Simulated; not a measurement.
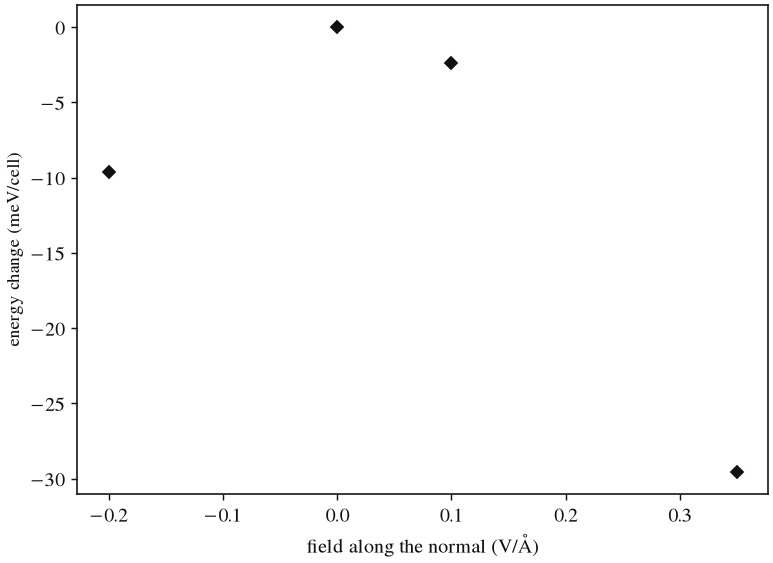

The picture above shows the energy change against field along the normal for InClO (a slab or sheet, periodic in two directions).

Structure:
```yaml
crystal:
  lattice:
    - [3.55550, 0.00000, 0.00000]
    - [0.00000, 4.11337, 0.00000]
    - [0.00000, 0.00000, 37.28551]
  atoms:
    - { symbol: Cl, position: [0.00000, 0.50000, 0.42401] }
    - { symbol: In, position: [0.50000, 0.50000, 0.47280] }
    - { symbol: O, position: [0.50000, 0.00000, 0.49004] }
    - { symbol: O, position: [0.00000, 0.50000, 0.50996] }
    - { symbol: In, position: [0.00000, 0.00000, 0.52720] }
    - { symbol: Cl, position: [0.50000, 0.00000, 0.57599] }
```

Calculation: a free-standing sheet in an external electric field along +c, atoms held, the sheet is isolated along c, plane waves with PAW datasets, Γ-centred k mesh. Level: PBE with D3(BJ), no spin polarisation.

- wave cutoff: 420 eV
- k mesh: 6×6×1
- occupations: Gaussian
- smearing width: 0.02 eV
- cell kind: slab
- boundary: isolated

The point at field along the normal 0.20 V/Å is left out of the plot. What does the calculation give there?

```json
{"field along the normal (V/Å)": "0.20", "energy change (meV/cell)": "-9.65"}
```

Caveats: xc potential rough in thin density.

Timing: 4 timed runs behind this (PBE+D3(BJ) single point; inputs of 6 atoms) needed 69 to 77 s of wall time each, on 2 threads (processor not recorded). Launch command: `dft run input.yaml --threads 2 --pin off --max-ram 6144MiB --backend cpu --events-out ev --progress --plain --runs-dir out`. The program was a development build.
